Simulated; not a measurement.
System: SiGe, space group P6_3mc (No. 186).

Starting cell:
```
CELL_PARAMETERS angstrom
3.90060 0.00000 0.00000
-1.95030 3.37802 0.00000
0.00000 0.00000 6.44339
ATOMIC_POSITIONS crystal
Si 0.66667 0.33333 0.87455
Si 0.33333 0.66667 0.37455
Ge 0.66667 0.33333 0.50045
Ge 0.33333 0.66667 0.00045
```

Calculation: all atoms of one element of a crystal moved along a line, all else fixed, by plane-wave density functional theory with PAW datasets, free energies less that of the undisturbed cell; scalar-relativistic. Level: PBEsol, no spin polarisation.

| setting | value |
| --- | --- |
| wave cutoff | 420 eV |
| k mesh | 12×12×6 |
| occupations | Gaussian |
| smearing width | 0.03 eV |
| k shift | (0, 0, 0) (mesh steps) |
| start | relaxed |
| moved element | Ge |
| direction | (0, 0, 1) (Cartesian unit vector) |

What does the calculation give for the energy change and force along the direction (sum over moved atoms) against displacement? The displacement takes the values −0.3000, −0.2250, −0.1500, −0.0750, 0.0000, 0.0750, 0.1500, 0.2250, 0.2625, 0.3000 Å.

The energy rises on both sides of the starting structure, which is therefore the lowest of these points. The energy change is 0.76 eV/cell at displacement −0.3000 Å and 1.40 eV/cell at 0.3000 Å; the lowest computed point is at displacement 0.0000 Å (0.00 eV/cell), and no other minimum shows. The force along the direction (sum over moved atoms) falls from 4.0 eV/Å at displacement −0.3000 Å to −10.4 eV/Å at 0.3000 Å, and changes sign near 0.000 Å. The harmonic force constant k (E = k x²/2 near the start) is 24.4 eV/Å².

```json
{"displacement (Å)": "-0.3000", "energy change (eV/cell)": "0.76", "force along the direction (sum over moved atoms) (eV/Å)": "4.0"}
{"displacement (Å)": "-0.2250", "energy change (eV/cell)": "0.47", "force along the direction (sum over moved atoms) (eV/Å)": "3.6"}
{"displacement (Å)": "-0.1500", "energy change (eV/cell)": "0.23", "force along the direction (sum over moved atoms) (eV/Å)": "2.8"}
{"displacement (Å)": "-0.0750", "energy change (eV/cell)": "0.06", "force along the direction (sum over moved atoms) (eV/Å)": "1.6"}
{"displacement (Å)": "0.0000", "energy change (eV/cell)": "0.00", "force along the direction (sum over moved atoms) (eV/Å)": "0.0"}
{"displacement (Å)": "0.0750", "energy change (eV/cell)": "0.07", "force along the direction (sum over moved atoms) (eV/Å)": "-2.0"}
{"displacement (Å)": "0.1500", "energy change (eV/cell)": "0.31", "force along the direction (sum over moved atoms) (eV/Å)": "-4.4"}
{"displacement (Å)": "0.2250", "energy change (eV/cell)": "0.74", "force along the direction (sum over moved atoms) (eV/Å)": "-7.2"}
{"displacement (Å)": "0.2625", "energy change (eV/cell)": "1.04", "force along the direction (sum over moved atoms) (eV/Å)": "-8.7"}
{"displacement (Å)": "0.3000", "energy change (eV/cell)": "1.40", "force along the direction (sum over moved atoms) (eV/Å)": "-10.4"}
```

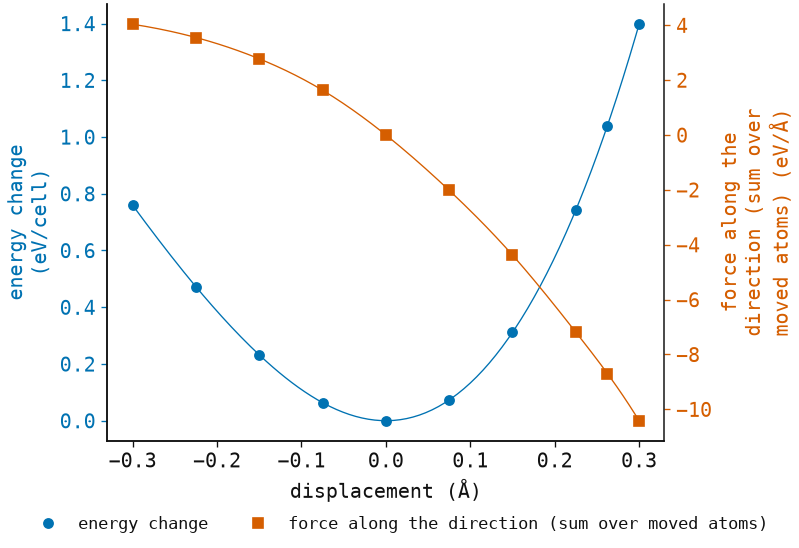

Note: gap closes along the scan on a mesh chosen for the insulator; narrow smearing for a metal.

Time and hardware: 10 of the runs behind this (PBEsol single point; inputs of 4 atoms) took 10 to 14 s of wall time each (median 10 s), on 1 to 2 threads of Intel Xeon Platinum 8259CL (Skylake/Cascade Lake) or Intel Xeon at 2.7 GHz. Launch command of the longest: `dft run input.yaml --threads 1 --pin off --max-ram 2560MiB --backend cpu --events-out ev --progress --plain --runs-dir out`. The hosts were shared, so the times are rough. The program was a development build.
